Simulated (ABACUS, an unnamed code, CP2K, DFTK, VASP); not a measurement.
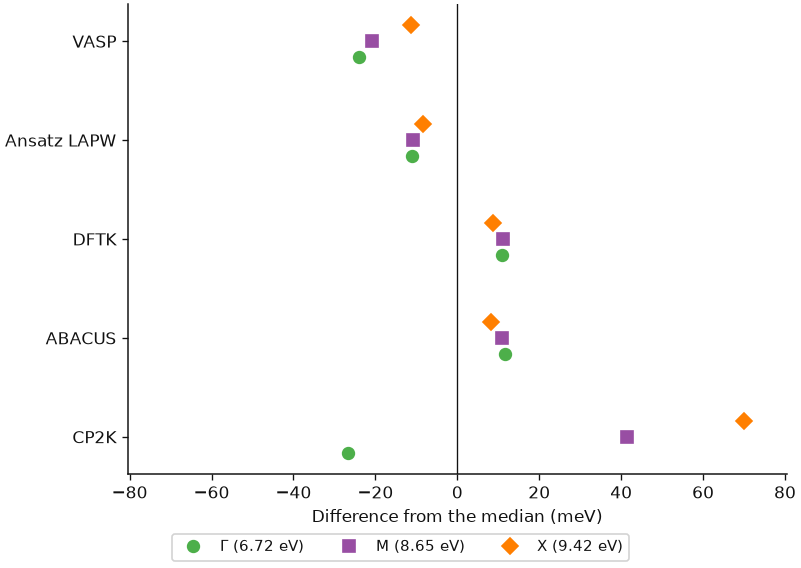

Lowest conduction level at each named k point, counted from the valence-band top at M, for CsCl-type KF, space group Pm-3m, 2 atoms in the cell, volume scaled by a factor 0.94; cubic a = 3.192 Å. Five programs ran PBE (no spin polarisation, no spin-orbit coupling) on the same cell and 8×8×8 k mesh. The plot shows each result less the median of the plane-wave and all-electron runs, which the legend gives.

Q: What spread should one expect between these programs?

A: The plane-wave and all-electron programs (VASP, ABACUS, unnamed-code LAPW and DFTK) agree within 36 meV at these points. CP2K departs by up to +70 meV (at X).

```csv
program,kind,valence electrons,Γ (eV),M (eV),X (eV)
CP2K,local basis,16,6.697,8.694,9.492
ABACUS,plane waves,16,6.735,8.663,9.430
DFTK,plane waves,16,6.735,8.664,9.431
unnamed-code LAPW,all-electron,–,6.713,8.642,9.414
VASP,plane waves,16,6.700,8.631,9.411
```

Settings. POTENTIAL_UZH K GTH-PBE-q9, F GTH-PBE-q7; TZVP-MOLOPT-PBE-GTH basis, Fermi-Dirac smearing of 0.05 eV (CP2K). PseudoDojo NC SR 0.4.1 PBE standard, 1143 eV cutoff, Fermi-Dirac smearing of 0.05 eV (ABACUS). dojo.nc.sr.pbe.v0_4_1.standard.upf (PBE), 1143 eV cutoff, Fermi-Dirac smearing of 0.05 eV (DFTK). all-electron LAPW, Fermi-Dirac smearing of 0.05 eV (unnamed code). VASP PAW PBE potentials, release 64 (K_sv, F), 520 eV cutoff, Fermi-Dirac smearing of 0.05 eV (VASP 6.6.1).

LDA, GGA and most meta-GGA functionals understate gaps. The usual form of KF is rocksalt. CP2K: the basis of atomic orbitals isn't converged, which shifts gaps and empty levels.

Cost of the runs:

|  | VASP | ABACUS | unnamed code | DFTK | CP2K |
| --- | --- | --- | --- | --- | --- |
| wall time | – | – | 5.2 s | – | – |
| run on | 1 core | 4 cores (one MPI rank each) | 1 thread | 1 thread | 1 thread |
| processor | Intel Xeon Platinum 8375C (Ice Lake) | Intel Xeon Platinum 8488C (Sapphire Rapids) | Arm Neoverse V1 | AMD EPYC 9R14 (Zen 4) | Arm Neoverse V1 |
| launch command | `mpirun -np 1 vasp_std > vasp.out` | `OMP_NUM_THREADS=1 mpirun -np 4 abacus > log` | `dft run input.yaml --threads 1 --pin off --max-ram 2560MiB --backend cpu --events-out ev --progress --plain --runs-dir out` | `julia --threads=1 run.jl` | `OMP_NUM_THREADS=1 cp2k.psmp -i kf_eos.inp -o kf_eos.out` |

Each run was timed once on a host shared with other jobs, which can slow it. A time includes anything else that the run computed. The unnamed code was a development build.
